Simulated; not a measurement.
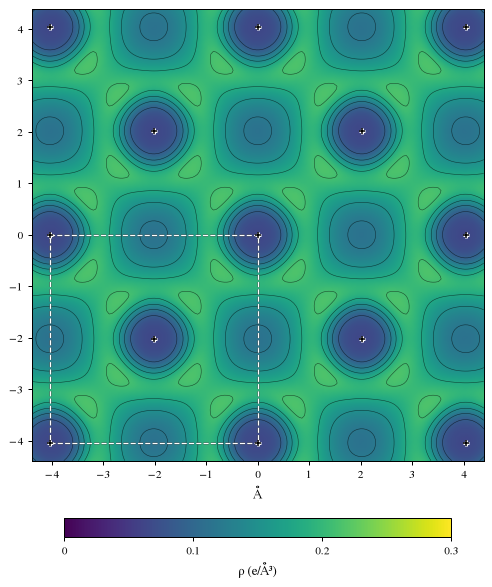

The valence electron density on a plane through atoms (crosses mark nuclei in the plane).

The calculation used an electronic-structure code, DFT PBE, scalar-relativistic, plane waves, PAW.

Candidates:
A. Al, a = 4.04 Å, b = 4.04 Å, c = 4.04 Å, α = 90.00°, β = 90.00°, γ = 90.00°. Space group Fm-3m; computed without spin polarisation.
B. AlNi, a = 2.89 Å, b = 2.89 Å, c = 2.89 Å, α = 90.00°, β = 90.00°, γ = 90.00°. Space group Pm-3m; computed without spin polarisation.
C. AlAs, a = 5.73 Å, b = 5.73 Å, c = 5.73 Å, α = 90.00°, β = 90.00°, γ = 90.00°. Space group F-43m; a cell that goes back to a database of computed crystals (as listed there, or changed since), not necessarily the ambient phase.

### Which candidate gave the map?

Candidate A: Al on the (100) plane of the conventional cell, which holds Al. Al–Al (2.86 Å): ρ is about 0.2 e/Å³ halfway.

Cost: 3 timed runs behind this needed 0.86 to 2.4 s of wall time each, on 2 to 4 threads of various Arm Neoverse and Intel Xeon processors. The hosts were shared, so the times are rough. The program was a development build.
